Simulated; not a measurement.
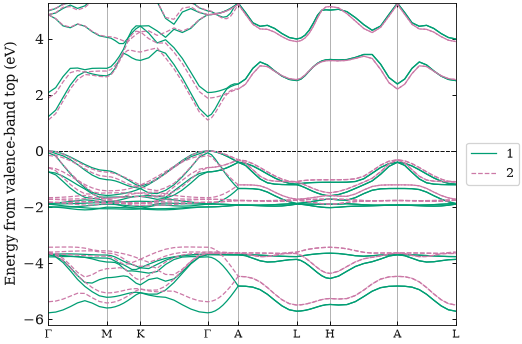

Band structures of CuI, space group P6_3mc, 4 atoms in the cell, in two conditions, on a common k axis. Each is counted from its own valence-band top. Computed with an electronic-structure code: DFT, PBE, PAW with the program's default frozen-core files, scalar-relativistic, no spin polarisation.

Which set of bands belongs to which condition: 27.25 Å³ per atom or 28.51 Å³ per atom?

1: 27.25 Å³ per atom; 2: 28.51 Å³ per atom. At 27.25 Å³ per atom the gap along the path is 1.22 eV, direct; at 28.51 Å³ per atom the gap along the path is 1.10 eV, direct.

Spin-orbit coupling is left out, which matters for I.

Timing: of two timed runs behind this (inputs of 4 atoms), the shorter took 77 s of wall time and the longer 1.7 min, on one thread (processor not recorded). The program was a development build.
